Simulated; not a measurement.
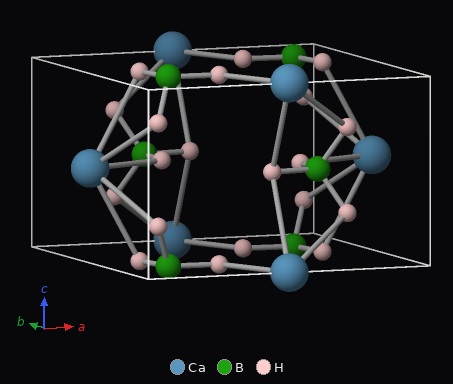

Shown here is a ball-and-stick view of the crystal, taken slightly off an axis. Thin lines show the conventional unit cell, with boundary atoms drawn in all their periodic places.

Contacts drawn as bonds: B–H up to 1.45 Å, Ca–H up to 2.79 Å (cut-off distances).

The composition is CaB₂H₈.

### How many neighbours does B have, and of what kind?

Four H in a tetrahedral arrangement.

### Is the bonded network molecular, chain-like, layered or three-dimensional?

The bonds build a three-dimensional framework.

Origin of the cell: a structure listed in the Materials Project. Earlier steps of the study may have refined or changed the cell and positions. A calculation with the program used it as input.

Run time: the run behind this (22 atoms in its input) took 67 s (wall time) on one thread of Intel Xeon Platinum 8488C (Sapphire Rapids). The host was shared, and the program was a development build.
